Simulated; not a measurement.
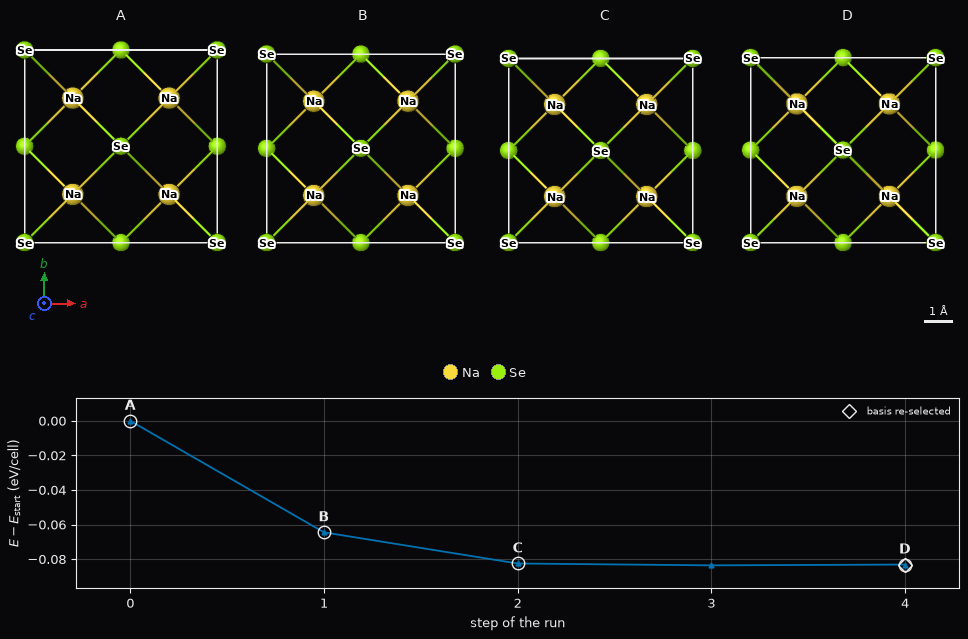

Frames of a relaxation of crystalline Na$_{2}$Se (a generated structure, set up in Fm-3m), marked on the history of the run. The picture is a ball-and-stick view of the conventional cell (4 times the calculation's cell), seen along the c axis. Lengths and directions refer to the drawn axes.

Case: Te → Se on all its sites, cell and atoms relaxed.

Level of theory: DFT PBEsol, scalar-relativistic, plane waves, PAW. (plane-wave cutoff 420 eV; k-point mesh 8 × 8 × 8; occupations gaussian; smearing width 0.02 eV; no spin polarisation; cell and atoms relaxed; force threshold 0.01 eV/Å; at most 60 steps)

What happens along the run?

The atoms keep their places relative to the cell (all moves are under 0.005 Å). The drawn cell changes as follows: a = b = c 7.053 → 6.772 Å (−4.0 %); the volume changes by −11.5 %. Among the contacts that change: Na–Se 3.054 → 2.932 Å. The space group stays Fm-3m (No. 225). After 3 accepted moves (4 points after the start) the energy has fallen by 83.1 meV per cell of the calculation. All forces vanish by symmetry, so only the cell relaxes. The pressure goes from −2.37 to 0.00 GPa. The SCF was repeated once at an unchanged geometry on a basis and grid sized afresh for the cell, which shifted the energy by 0.5 meV per cell of the calculation at most. From step 0 to 1: volume −6.3 %, energy −64.4 meV per cell of the calculation. From step 1 to 2: volume −6.8 %, energy −18.0 meV per cell of the calculation. From step 2 to 4: volume +1.3 %, energy −0.6 meV per cell of the calculation.

| step | E − E(0), meV/atom | pressure, GPa | volume, Å³/atom | note |
| --- | --- | --- | --- | --- |
| 0 | 0.00 | -2.37 | 29.243 |  |
| 1 | -21.48 | -1.27 | 27.393 |  |
| 2 | -27.49 | 0.35 | 25.533 |  |
| 3 | -27.85 | 0.00 | 25.876 |  |
| 4 | -27.70 | 0.00 | 25.876 | same geometry, new basis |

Timing: the PBEsol cell relaxation behind this (3 atoms in its input) needed 17 s on one thread of Arm Neoverse V1, with a peak memory of 0.37 GiB. The command was `dft run input.yaml --threads 1 --pin off --max-ram 2560MiB --backend cpu --events-out ev --progress --plain --runs-dir out`. The host was shared with other jobs. The program was a development build.
